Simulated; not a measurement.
Input file:

```
crystal:
  lattice:
    - [-2.6525672476, 2.6525672476, 2.2761857282]
    - [2.6525672476, -2.6525672476, 2.2761857282]
    - [2.6525672476, 2.6525672476, -2.2761857282]
  atoms:
    - { symbol: B, position: [0.25, 0.25, 0.0] }
    - { symbol: B, position: [0.75, 0.75, 0.0] }
    - { symbol: W, position: [0.6699250788, 0.1699250788, 0.8398501576] }
    - { symbol: W, position: [0.1699250788, 0.3300749212, 0.5] }
    - { symbol: W, position: [0.3300749212, 0.8300749212, 0.1601498424] }
    - { symbol: W, position: [0.8300749212, 0.6699250788, 0.5] }
basis:
  ecutwfc: 520.0
kpoints:
  mp_grid: { grid: [12, 12, 12] }
hamiltonian:
  xc: pbesol
scf:
  occupations: { method: gaussian, width: 0.15 }
output:
  forces: true
  stress: true
  eigenvalues: true
  write_density: true
  write_potential: true
  elf: true
  volumetric_format: npy
```

Run with:

```sh
dft run input.yaml --threads 4 --pin off --max-ram 8192MiB --backend cpu --events-out ev --progress --plain --runs-dir out
```

Below, planes, directions and counts refer to the conventional cell (a = 5.31 Å, b = 5.31 Å, c = 4.55 Å, α = 90.00°, β = 90.00°, γ = 90.00°).

Space group I4/mcm; computed pressure about 58 GPa in this cell.

These are results of DFT PBEsol, scalar-relativistic, plane waves, PAW, not measurements.

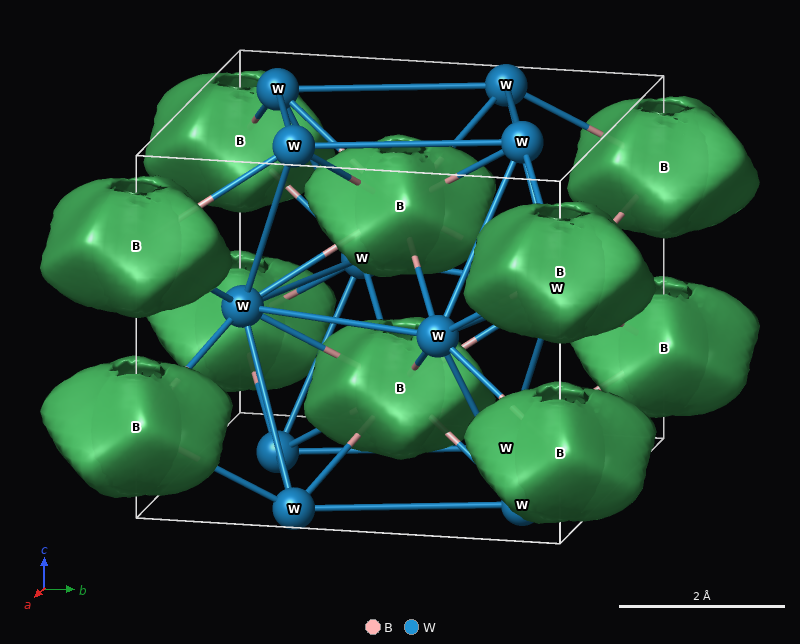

BW$_{2}$. Isosurface of the electron localisation function at 0.55 (green), seen slightly off an axis. Core shells and regions of very low density are left out. Sticks mark near contacts.

Core electrons are frozen (PAW), and the valence fields are smoothed inside the atomic spheres.

Describe the localisation domains.

At this value the surface marks out four regions wrapped around B (the valence shell of each), counted in one cell of 12 atoms. Any copies at cell faces, edges or corners count once. Profiles from the grid: B–W (2.27 Å): the ELF peaks at about 0.65 in the valence shell of B, 0.7 Å from its nucleus, and is about 0.25 at the midpoint. W–W (2.55 Å): the ELF is about 0.40 at the midpoint.

Metal or insulator at this level of theory?

It has no gap at the Fermi level in this calculation.

Cost: the PBEsol single point behind this (6 atoms in its input) needed 7.9 s of wall time on 4 threads of Arm Neoverse V2, with a peak memory of 0.67 GiB. The host was shared with other jobs. The program was a development build.
